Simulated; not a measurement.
## A series of single points on Li

System: Li (P-3m1, 2 atoms in the cell).
Method: DFT r2SCAN, scalar-relativistic, plane waves, PAW, no spin polarisation.

The 5 runs differ only in the geometry, by a shift of atoms along one path in a fixed cell. The shift s is measured from run 3: Li1 moves along the Cartesian direction (0.71, 0.71, 0.00). The structure derives from an entry of the Crystallography Open Database.

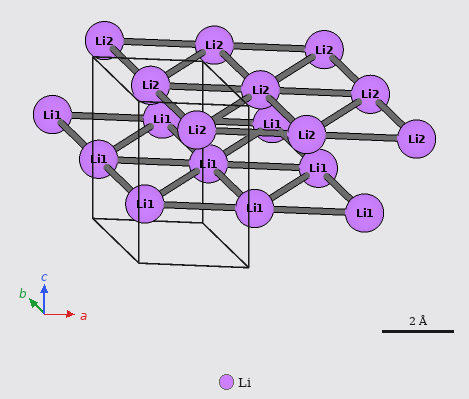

Figure 1. The structure of run 3 (ball-and-stick view of the cell of the calculation, repeated 3 × 3 × 1, seen at an oblique angle; atoms are numbered from 1 in the order of the input). An atom can appear more than once, as a periodic image.

## Input of run 3
```yaml
crystal:
  lattice:
    - [3.1110021516, 0.0, 0.0]
    - [-1.5555010758, 2.6942068945, 0.0]
    - [0.0, 0.0, 5.093]
  atoms:
    - { symbol: Li, position: [0.3333333333, 0.6666666667, 0.1910956214] }
    - { symbol: Li, position: [0.6666666667, 0.3333333333, 0.75] }
basis:
  ecutwfc: 500
kpoints:
  mp_grid: { grid: [18, 18, 10] }
hamiltonian:
  xc: r2scan
scf:
  occupations: { method: gaussian, width: 0.15 }
output:
  forces: true
  stress: true
  eigenvalues: true
```

Command:
```bash
dft run input.yaml --threads 1 --pin off --max-ram 2560MiB --backend cpu --events-out ev --progress --plain --runs-dir out
```

Run 2 differs from it as follows:
```diff
-    - { symbol: Li, position: [0.3333333333, 0.6666666667, 0.1910956214] }
+    - { symbol: Li, position: [0.2795554018, 0.6272984884, 0.1910956214] }
```

## Results, with one run withheld

```csv
run,shift s of Li1 (Å),"free energy per atom, from the lowest run given (meV)",pressure (GPa),force along the path (eV/Å)
1,−0.3000,5.70,0.18,0.079
2,−0.1500,?,?,?
3,0.0000,0.00,0.18,0.000
4,0.1500,1.19,0.18,−0.030
5,0.3000,4.30,0.18,−0.051
```

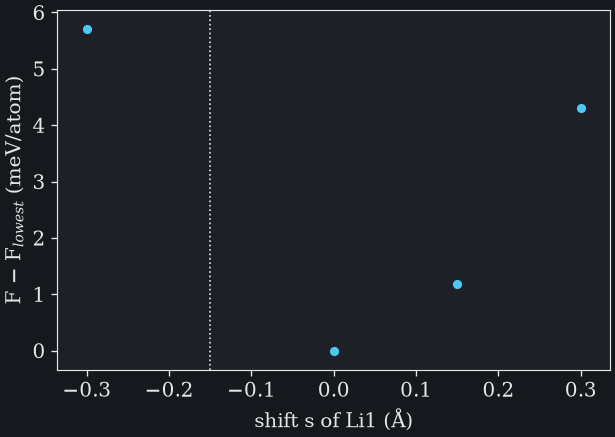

Figure 2. Free energy per atom of the runs given; the dotted line marks run 2.

What should run 2 give?

A quadratic polynomial in the coordinate, fitted to the 4 runs given, misses them by at most 0.17 meV per atom. With x = s − 0.0375, it reads F = 0.1208 + 1.8861 x + 54.384 x² (meV per atom). At run 2 it gives 1.68 meV per atom, and the run itself gives 1.37. The slope of the fit gives a force −dF/ds of 0.037 eV/Å along the path (summed over the atoms that move), and the printed forces give 0.037 eV/Å. The fit has its minimum at s = 0.0202 Å.

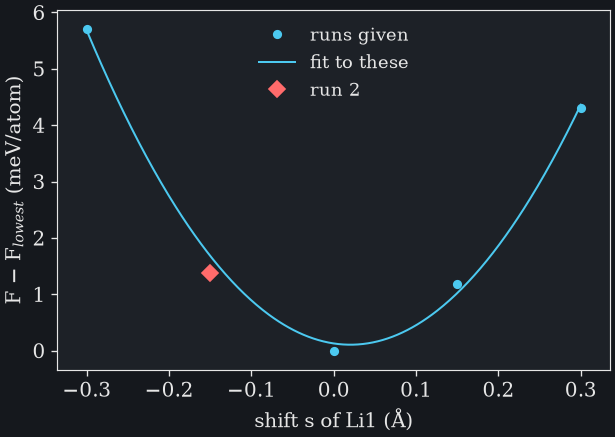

Figure 3. The fit and the withheld run.

## Output, shortened to warnings, some set-up lines, iterations and results (run 2)
```
Basis set: ecut = 500 eV, 1099 PW (Γ), exchange–correlation on 96×96×160 points (64 copies of the dense FFT grid, shifted against one another)
Symmetry: 2 space group operations
k-points: 1624 of 3240
Initial density: superposition of atomic densities (neutral atoms: chi_scale 0, normalization atom), corrected by the library's trained network
[...]
SCF iter   1: F=—  HF=-410.215164 eV  |F-HF|=—  |Δ(HF+E_count)|=         —  Δρ=2.20e-3  dr2=8.30e-4  dr2_τ=6.74e-4  ethr=1.77e-3  ⟨swp⟩=4.1  Hψ=79850  notcnv=0
SCF iter   2: F=—  HF=-410.214870 eV  |F-HF|=—  |Δ(HF+E_count)|=   2.94e-4  Δρ=1.17e-3  dr2=3.35e-4  dr2_τ=1.74e-5  ethr=1.38e-5  ⟨swp⟩=2.0  Hψ=35591  notcnv=0  defer=137
SCF iter   3: F=—  HF=-410.214952 eV  |F-HF|=—  |Δ(HF+E_count)|=   8.15e-5  Δρ=1.81e-4  dr2=3.84e-5  dr2_τ=6.89e-7  ethr=5.58e-6  ⟨swp⟩=2.5  Hψ=16293  notcnv=0  defer=137
SCF iter   4: F=—  HF=-410.214946 eV  |F-HF|=—  |Δ(HF+E_count)|=   5.82e-6  Δρ=6.77e-5  dr2=2.30e-6  dr2_τ=1.08e-7  ethr=6.40e-7  ⟨swp⟩=1.3  Hψ=11740  notcnv=0  defer=137
SCF iter   5: F=-410.214947 eV  HF=-410.214947 eV  |F-HF|=4.15e-8  |Δ(HF+E_count)|=   8.86e-7  Δρ=1.32e-5  dr2=9.30e-8  dr2_τ=2.47e-9  ethr=3.83e-8  ⟨swp⟩=2.0  Hψ=15613  …
SCF iter   6: F=-410.214947 eV  HF=-410.214947 eV  |F-HF|=1.84e-9  |Δ(HF+E_count)|=   6.34e-8  Δρ=1.81e-6  dr2=2.33e-9  dr2_τ=3.20e-11  ethr=1.55e-9  ⟨swp⟩=2.3  Hψ=35281  …
SCF 1 converged in 6 iterations: F = -410.214947 eV  dr2 = 2.33e-9
SCF converged after 6 iterations
Free energy (F): -410.214947 eV
Harris-Foulkes:  -410.214947 eV  (|F-HF|=1.84e-9)
Internal energy: -410.205255 eV  (E = F + TS)
E sigma→0 (E₀):  -410.210101 eV
Entropy (-TS):   -0.009692 eV (-4.846 meV/atom)
Fermi energy:    0.901178 eV
--- Per-component energies (eV) ---
  E_band       = -190.262461
  E_kinetic    = 42.290694
  E_local      = -270.811415  (includes V_loc(G=0)·N_el)
  E_nonlocal   = -66.642849
  E_hartree    = 81.110570
  E_xc         = -19.161945
  E_vxc        = -27.315701  (∫ρ·V_xc dr)
  E_paw        = -43.636384  (= ΣΔE_a)
  E_vpaw       = -31.666316  (= ΣTr[D̂ρ^β])
  E_aug_tail   = -0.000202  (compensation charges beyond the density's cutoff)
  E_vtau       = 1.661924  (kinetic-family band-sum trace: ∫τ·v_τ [+ j·A + Jᵃ·Aᵃ] dr)
  E_ewald      = -133.353724
  E_smearing   = -0.009692  (= −TS)
  E_closure    = 0.000000  (closes the sum)
  Σ components = -410.214947   (vs F -410.214947, Δ=0.00e0)
--- Forces (eV/Å), atoms counted from 1 ---
  atom   1  Li     0.02889648     0.02390289     0.39326918
  atom   2  Li    -0.02889648    -0.02390289    -0.39326918
  max |Σ_I F_I| component: 0.00e0 eV/Å
--- Stress (GPa, compression-positive) ---
        0.209753       0.182551       0.132148
        0.182551      -0.194599       0.108639
        0.132148       0.108639       0.514181
  P = ⅓ Tr σ = 0.1764 GPa (1.764 kbar)
```

Time and hardware: 5 timed runs behind this (r2SCAN single point; inputs of 2 atoms) needed 5.7 to 24 s of wall time each (median 23 s), on one thread of Intel Xeon 6975P-C (Granite Rapids). The hosts were shared with other jobs. The program was a development build.
